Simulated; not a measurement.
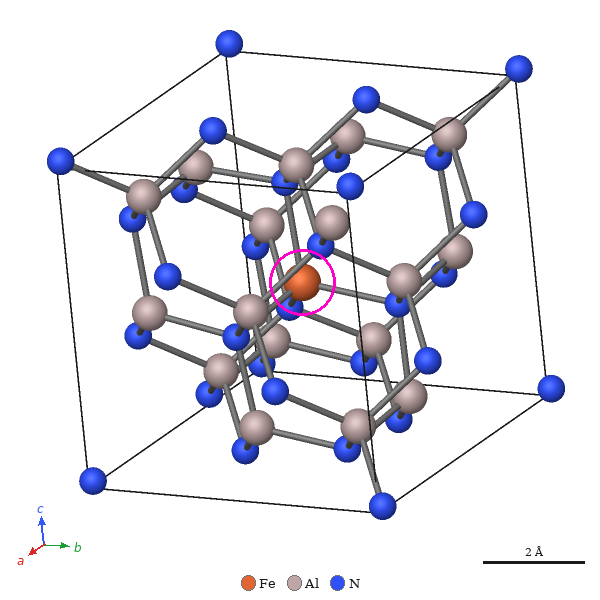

An orthographic ball-and-stick view of the structure, from a general direction. The supercell is outlined; an atom on or near a face, edge or corner is repeated at each equivalent position. The host is AlN, in a cell of 36 sites, and the cell carries a charge of -1. A ring marks the defect's site.

> Which defect is modelled here, and what are its neighbours?

Iron on an aluminium site (a substitutional impurity). It is bonded to four N in a tetrahedral arrangement at about 2.0 Å.

Theory: DFT PBE, scalar-relativistic, plane waves, PAW. Numerical settings: 420 eV cutoff, k-points on a 2×2×2 grid, Gaussian smearing of 0.01 eV, collinear spins.

> Is the defect spin-polarised?

Yes, a net moment of 4.0 μB per cell in this solution.

The atoms were relaxed in the host's cell with DFT PBE, scalar-relativistic, plane waves, PAW.

The PBE relaxation behind this (36 atoms in its input) took 62 s of wall time on 4 threads of Arm Neoverse V2, with a peak memory of 1.2 GiB. The machine was shared, so the time is rough. The program was a development build.
